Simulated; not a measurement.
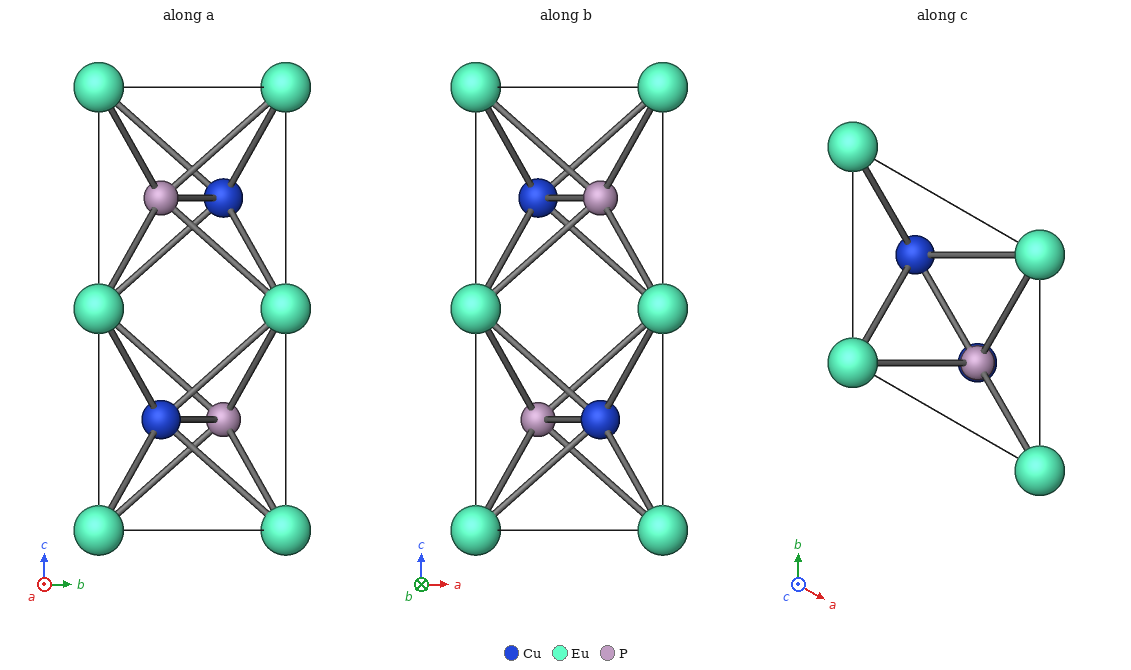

We look at a ball-and-stick model of the crystal along the a axis, along the b axis and along the c axis. One conventional unit cell is framed, with atoms on its boundary repeated.

Edges and angles: a = 4.05 Å, b = 4.05 Å, c = 8.32 Å, α = 90.00°, β = 90.00°, γ = 120.00°.

The composition is EuCuP.

Identify the space group.

P6_3/mmc (No. 194), with Cu on 2d, Eu on 2a and P on 2c.

Which known structure type is this?

ZrBeSi type.

Describe the connectivity.

The bonds build a three-dimensional framework.

Starting structure: a structure listed in the Materials Project. Earlier steps of the study, as a rule a relaxation of our own, may have changed the cell and positions, so they can lie some per cent off the listed ones. It went into a calculation with the program.

The PBE single point behind this (6 atoms in its input) took 4.2 s of wall time on 8 threads of Arm Neoverse V1, with a peak memory of 0.71 GiB. The host was shared, and the program was a development build.
